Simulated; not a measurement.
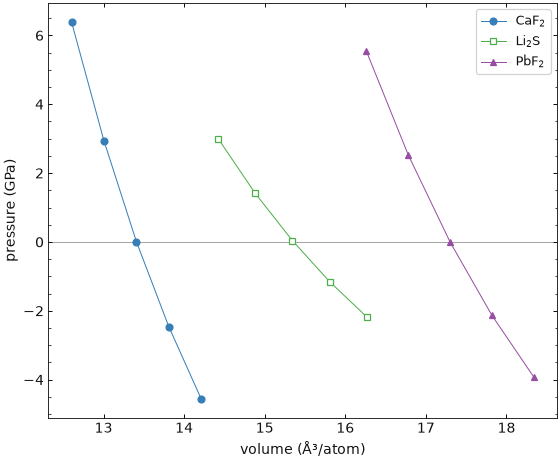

The picture above shows the pressure against volume, with one curve for each compound, for CaF₂, Li₂S and PbF₂ (all in space group Fm-3m (No. 225)).

Method: third-order Birch-Murnaghan fit to density functional energies at scaled volumes of the given relaxed cell, shape and atoms relaxed at each volume (as far as symmetry leaves them free); energies count from the fitted minimum; plane waves with PAW datasets, Γ-centred k mesh. Level: r2SCAN, no spin polarisation.

wave cutoff 500 eV; k mesh 8×8×8; occupations Gaussian; smearing width 0.02 eV.

Order the curves by fitted equilibrium volume, smallest first.

Answer. CaF₂ 13.41, Li₂S 15.36, PbF₂ 17.30 Å³/atom.

Order the curves by fitted bulk modulus, smallest first.

Answer. Li₂S 42.3, PbF₂ 77.2, CaF₂ 89.5 GPa.

For CaF₂: what does the pressure do across the range?

Answer. It falls from 6.39 GPa at volume 12.603 Å³/atom to −4.56 GPa at 14.212 Å³/atom, and changes sign near 13.41 Å³/atom.

For Li₂S: what does the pressure do across the range?

Answer. It falls from 3.00 GPa at volume 14.423 Å³/atom to −2.17 GPa at 16.264 Å³/atom, and changes sign near 15.36 Å³/atom.

Wall times with 3 atoms in the input, where recorded: r2SCAN single point (12 runs), 1.8 to 4.5 s each; r2SCAN cell relaxation (3 runs), 4.8 to 15 s each. They ran on one thread of Arm Neoverse V2 or Intel Xeon Platinum 8488C (Sapphire Rapids). The times give a sense of scale, and aren't a controlled comparison. The hosts were shared, so the times are rough. The program was a development build.
